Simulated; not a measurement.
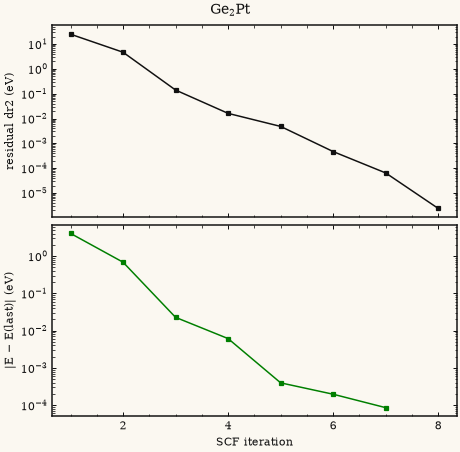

The plot shows the SCF iterations of a calculation: density residual dr2, distance of the Harris–Foulkes energy from its last value.

Ge$_{2}$Pt (6 atoms in the cell), run with an electronic-structure code.

```
crystal:
  lattice:
    - [5.7958859355, 0.0, 0.0]
    - [0.0, 6.2366660605, 0.0]
    - [0.0, 0.0, 2.926312327]
  atoms:
    - { symbol: Ge, position: [0.1661763127, 0.6282580912, 0.0] }
    - { symbol: Ge, position: [0.8338236873, 0.3717419088, 0.0] }
    - { symbol: Ge, position: [0.3338236873, 0.1282580912, 0.5] }
    - { symbol: Ge, position: [0.6661763127, 0.8717419088, 0.5] }
    - { symbol: Pt, position: [0.0, 0.0, 0.0] }
    - { symbol: Pt, position: [0.5, 0.5, 0.5] }
basis:
  ecutwfc: 420
  xc_grid: 3
kpoints:
  mp_grid: { grid: [6, 6, 12] }
hamiltonian:
  xc: pbe
  pseudopotentials: { kind: paw_fr }
scf:
  occupations: { method: gaussian, width: 0.1 }
output:
  forces: true
  eigenvalues: true
  stress: true
magnetization:
  noncollinear: true
  spin_orbit: true
```

Run as:
```bash
dft run input.yaml --threads 1 --pin off --max-ram 2560MiB --backend cpu --events-out ev --progress --plain --runs-dir out
```

> Was self-consistency reached?

It did not finish: the time limit cut it off after 8 iterations. The residual is still falling at the last step (down to 2.4 × 10⁻⁶).

> Read the residual at the first and at the last step drawn.

It starts near 20 and ends near 2 × 10⁻⁶ eV.

The run behind this (6 atoms in its input) was stopped at its time limit after 94 s of wall time on one thread of Intel Xeon 6975P-C (Granite Rapids), with a peak memory of 1.9 GiB. The host was shared, and the program was a development build.
